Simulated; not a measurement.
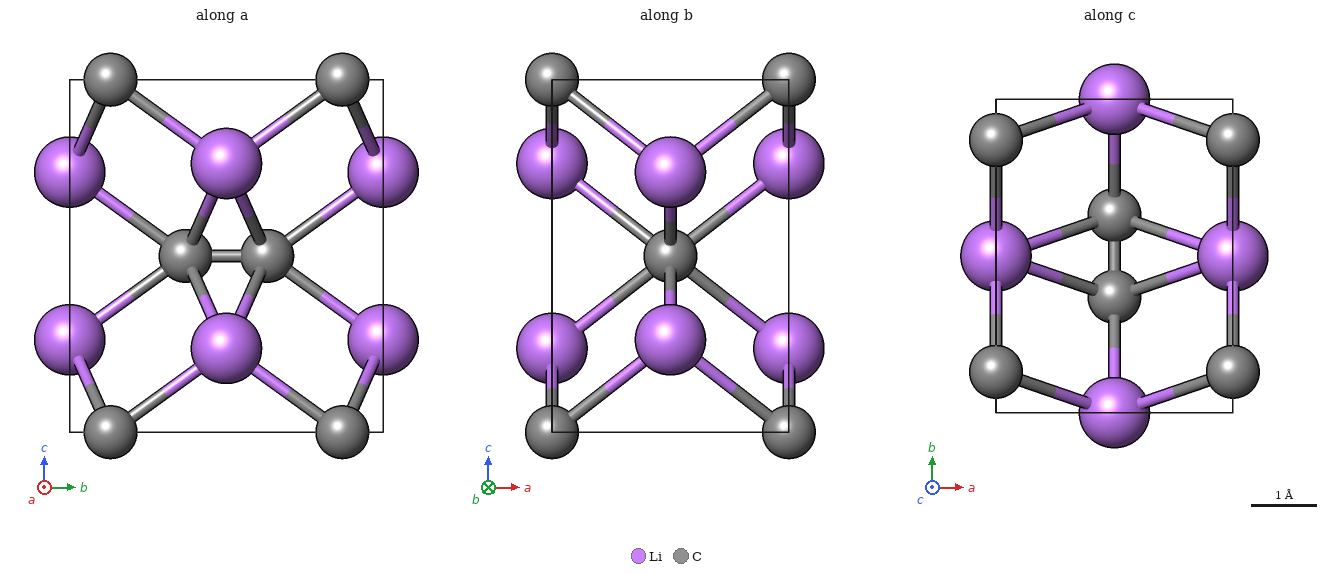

The image is a ball-and-stick drawing of a crystal, viewed along the a axis, along the b axis and along the c axis. The conventional unit cell is outlined; an atom on or near a face, edge or corner is repeated at each equivalent position.

The lattice constants are a = 3.65 Å, b = 4.83 Å, c = 5.43 Å, α = 90.00°, β = 90.00°, γ = 90.00°.

A stick is drawn for C–C up to 1.76 Å, C–Li up to 2.65 Å (cut-off distances).

The composition is LiC.

### Give the crystal system and centring.

Body-centred orthorhombic.

### Space group?

Immm (No. 71), with Li on 4j and C on 4g.

### Describe the environment of the C atoms.

Six Li and one C (about 2.2 to 2.4 Å to Li, 1.3 Å to C).

### How far does the bonding extend?

The bonds build a three-dimensional framework.

Provenance: a structure as deposited in the Crystallography Open Database. The atoms were relaxed in a fixed cell with the program, DFT, PBE, plane-wave PAW, scalar-relativistic.

Timing: the run behind this (4 atoms in its input) needed 12 s of wall time on one thread of Intel Xeon Platinum 8488C (Sapphire Rapids). The host was shared, and the program was a development build.
